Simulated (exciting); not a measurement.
## SnS2: 7 runs along one coordinate

System: SnS2 (P-3m1, 3 atoms in the cell).
Method: Kohn-Sham DFT of a periodic cell, revPBE, all-electron LAPW+lo, shipped species files, no spin polarisation (exciting sodium).

The 7 runs differ only in the geometry, by an even scaling of the cell at fixed fractional positions. The structure derives from an entry of the Crystallography Open Database.

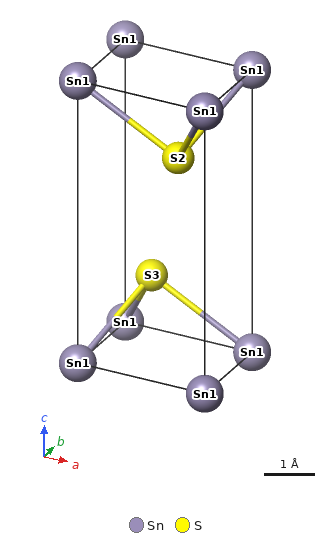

Figure 1. The structure of run 4 (ball-and-stick view of the cell of the calculation, seen slightly off an axis; atoms are numbered from 1 in the order of the input).

## Input of run 4
```
<input>
  <title>SnS2</title>
  <structure speciespath="./" tshift="false">
    <crystal scale="1.88972612463">
      <basevect>3.639000000000 0.000000000000 0.000000000000</basevect>
      <basevect>-1.819500000000 3.151466444400 0.000000000000</basevect>
      <basevect>0.000000000000 0.000000000000 5.868000000000</basevect>
    </crystal>
    <species speciesfile="Sn.xml" rmt="2.3">
      <atom coord="0.000000000000 0.000000000000 0.000000000000"/>
    </species>
    <species speciesfile="S.xml" rmt="1.9">
      <atom coord="0.666666666700 0.333333333300 0.750000000000"/>
      <atom coord="0.333333333300 0.666666666700 0.250000000000"/>
    </species>
  </structure>
  <groundstate do="fromscratch" ngridk="4 4 3" rgkmax="7.5" gmaxvr="14" lmaxapw="10" lmaxmat="10" lmaxvr="8" xctype="GGA_PBE_R" stype="Gaussian" swidth="0.00099958" nempty="12" ValenceRelativity="iora*" epsengy="1e-05" epspot="1e-05" maxscl="60" outputlevel="normal"/>
</input>
```

Command:
```bash
OMP_NUM_THREADS=1 exciting_smp
```

Run 6 has the same physical settings and fractional positions; its lattice vectors (Å) are:
```
   3.686887    0.000000    0.000000
  -1.843444    3.192938    0.000000
   0.000000    0.000000    5.945219
```

## Results, with one run withheld

```csv
run,volume per atom (Å³),"free energy per atom, from the lowest run given (meV)",gap on the mesh (eV)
1,21.086,105.70,1.62
2,21.535,73.99,1.58
3,21.983,48.37,1.54
4,22.432,28.90,1.50
5,22.880,14.50,1.46
6,23.329,?,?
7,23.778,0.00,1.38
```

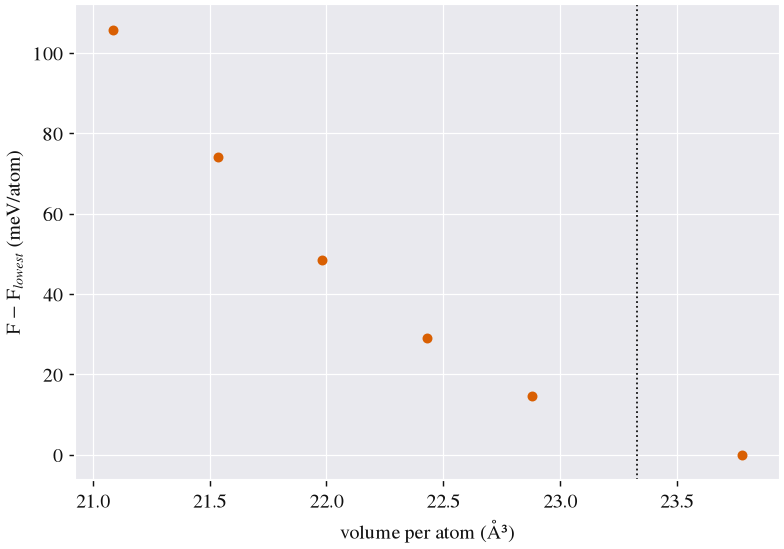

Figure 2. Free energy per atom of the runs given; the dotted line marks run 6.

What should run 6 give?

A cubic polynomial in V^(−2/3) (the Birch–Murnaghan form), fitted to the 6 runs given, misses them by at most 0.12 meV per atom. With x = V^(−2/3) − 0.12640 Å⁻², it reads F = 36.024 + 11226 x + 8.4131e+05 x² − 1.2492e+06 x³ (meV per atom). At run 6 it gives 5.03 meV per atom, and the run itself gives 5.04. The fit has no minimum inside this range. The gap on the mesh goes, without turning, from 1.62 eV in run 1 to 1.38 eV in run 7; run 6 has 1.42 eV. These are gaps of this functional on this mesh, which can miss the band edges; they aren't the measured gap.

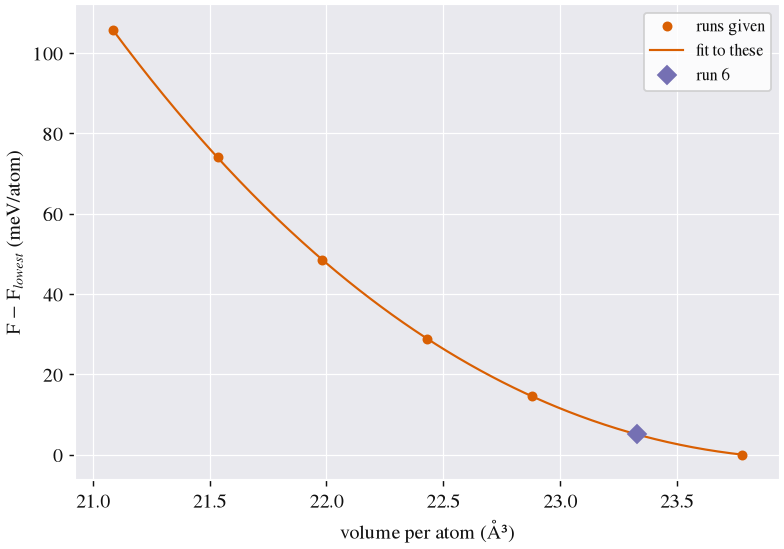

Figure 3. The fit and the withheld run.

## Some lines of the output (run 6)
```
[...]
 Absolute change in total energy   (target) :  0.596518E-03  ( 0.100000E-04)
 Total energy                               :     -6977.92437879
 Fermi energy                               :         0.17619298
 Estimated fundamental gap                  :         0.05217870
 Absolute change in total energy   (target) :  0.963174E-04  ( 0.100000E-04)
 Total energy                               :     -6977.92436542
 Fermi energy                               :         0.17619297
 Estimated fundamental gap                  :         0.05217871
 Absolute change in total energy   (target) :  0.133752E-04  ( 0.100000E-04)
 Total energy                               :     -6977.92436845
 Absolute change in total energy   (target) :  0.303716E-05  ( 0.100000E-04)
 Total energy                               :     -6977.92436849
 Absolute change in total energy   (target) :  0.392665E-07  ( 0.100000E-04)
 Total energy                               :     -6977.92436763
```

Run times: 7 timed runs behind this (revPBE equation of state; inputs of 3 atoms) took 57 to 69 s of wall time each (median 62 s), on one thread of Arm Neoverse V2. The hosts were shared with other jobs.
